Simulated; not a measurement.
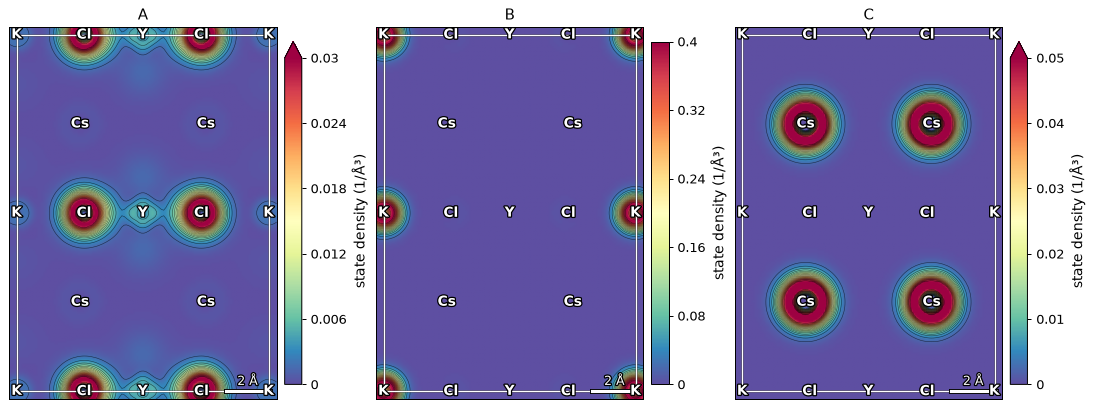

Cs2KYCl6: densities of the states in three energy windows, on the (011) plane of the conventional cell.

Space group Fm-3m. The cell comes from a database of computed structures, not from a measurement.

Computed with DFT PBE, scalar-relativistic, plane waves, PAW.

Core electrons are frozen (PAW), so the fields are smoothed inside the atomic spheres.

Match the panels to the energy ranges (zero at the valence-band maximum): −10.73 to −10.64 eV, −6.19 to −6.06 eV and −2.2 to 0.0 eV.

Answer. Panel A: −2.2 to 0.0 eV, the whole upper valence band, mainly Cl 3p (95 %).
Panel B: −10.73 to −10.64 eV, a separate group of bands, mainly K 3p (95 %).
Panel C: −6.19 to −6.06 eV, a separate group of bands, mainly Cs 5p (over 95 %).
The characters are Löwdin shares on a minimal set of atomic orbitals.

Run time: 11 s on 2 threads of Arm Neoverse N1 (shared host), peak memory 0.68 GiB.
